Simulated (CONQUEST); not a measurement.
System: Sr, space group Im-3m (No. 229).

The given structure:
```xyz
2
Lattice="4.8700 0.0000 0.0000 0.0000 4.8700 0.0000 0.0000 0.0000 4.8700" Properties=species:S:1:pos:R:3 pbc="T T T"
Sr    0.0000    0.0000    0.0000
Sr    2.4350    2.4350    2.4350
```

Method: DFT in numerical atomic orbitals with pseudopotentials, no spin polarisation; energies at scaled volumes of the given cell, shape and fractions fixed, counted from the fit's minimum, third-order Birch-Murnaghan fit (CONQUEST 1.3). Level: PBE.

- k mesh: 6×6×6
- occupations: Fermi–Dirac
- smearing width: 0.05 eV
- potentials: PseudoDojo NC PBE
- program settings: basis DZP, grid points 48,48,48

Describe the result: the energy against volume. The volume takes the values 54.29, 55.44, 56.60, 57.75, 58.91, 60.06, 61.22 Å³/atom.

A third-order Birch–Murnaghan fit gives V0 = 54.37 Å³/atom, B0 = 13.3 GPa and B′ = 6.1. The energy rises from −0.01 meV/atom at volume 54.29 Å³/atom to 27.04 meV/atom at 61.22 Å³/atom.

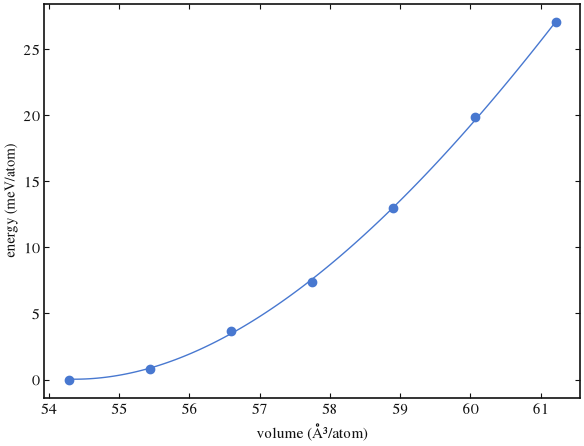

Limits of the calculation: the fit and the printed pressures may not fully agree, or the minimum may lie near the end of the range.

Time and hardware: the PBE equation of state behind this took 4 min (wall time) on one thread of Intel Xeon at 2.6 GHz (Ice Lake). The host was shared, so the time is rough.
